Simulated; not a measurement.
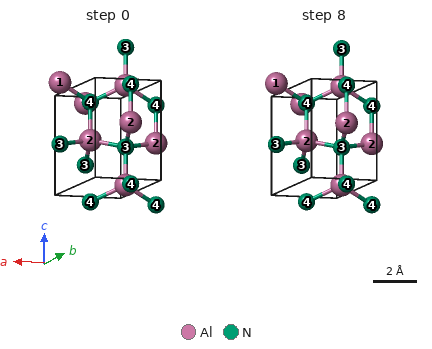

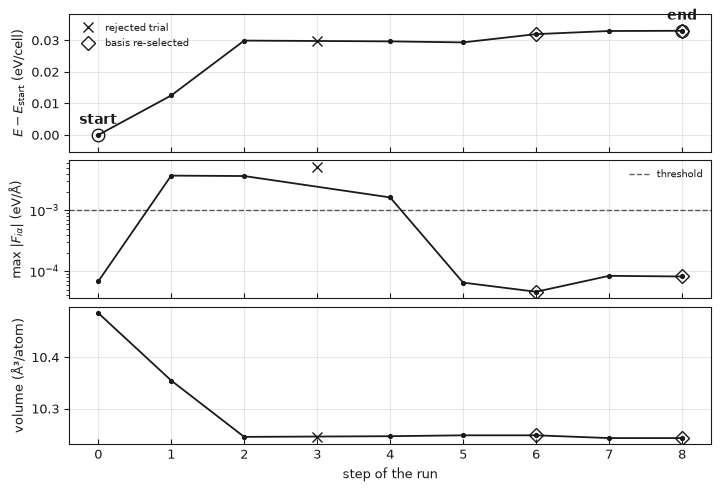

First and last geometry of a relaxation of a crystal of AlN (set up in P6_3mc), with the history of the run. Style: ball-and-stick. Shown: the cell of the calculation, from a free direction.

Case: relaxed at 8 GPa.

These are results of an electronic-structure code, DFT PBE, scalar-relativistic, plane waves, PAW, not measurements.

Input
```yaml
crystal:
  lattice:
    - [3.1155234315, 0.0, 0.0]
    - [-1.5577617158, 2.6981224378, 0.0]
    - [0.0, 0.0, 4.9896433217]
  atoms:
    - { symbol: Al, position: [0.3333333333, 0.6666666667, 0.0015947237] }
    - { symbol: Al, position: [0.6666666667, 0.3333333333, 0.5015947237] }
    - { symbol: "N", position: [0.3333333333, 0.6666666667, 0.3834052763] }
    - { symbol: "N", position: [0.6666666667, 0.3333333333, 0.8834052763] }
basis:
  ecutwfc: 420
kpoints:
  mp_grid: { grid: [12, 12, 6] }
hamiltonian:
  xc: pbe
scf:
  occupations: { method: fixed }
output:
  forces: true
  stress: true
  eigenvalues: true
relax:
  adjacent_minimum: "off"
  f_tol: 0.001
  max_steps: 60
  cell: { stress_tol: 0.02, p_target: 8.0 }
```

Command:
```bash
dft run input.yaml --threads 1 --pin off --max-ram 3072MiB --backend cpu --events-out ev --progress --plain --runs-dir out
```

Q: What do the curves and the structures tell?

A: It converged. The energy rises by 33.0 meV per cell of the calculation in 5 accepted moves (8 points after the start). With the target pressure of 8 GPa, the enthalpy E + pV changes by −15.4 meV per cell of the calculation. The pressure goes from 3.00 to 8.00 GPa. The line search rejected the trial step at point 3 of the run, counted from 0. The SCF was repeated twice at an unchanged geometry on a basis and grid sized afresh for the cell, which shifted the energy by 2.6 meV per cell of the calculation at most. No atom moves by more than 0.005 Å relative to the cell. Cell: a = b 3.116 → 3.093 Å (−0.7 %), c 4.990 → 4.945 Å (−0.9 %). Volume −2.3 %. Among the contacts that change: Al1–N4 1.893 → 1.878 Å, Al1–N3 1.905 → 1.891 Å. The space group stays P6_3mc (No. 186). The run took 37 s on 1 thread of Intel(R) Xeon(R) Platinum 8259CL CPU @ 2.50GHz (Skylake/Cascade Lake) (shared host), peak memory 0.41 GiB.
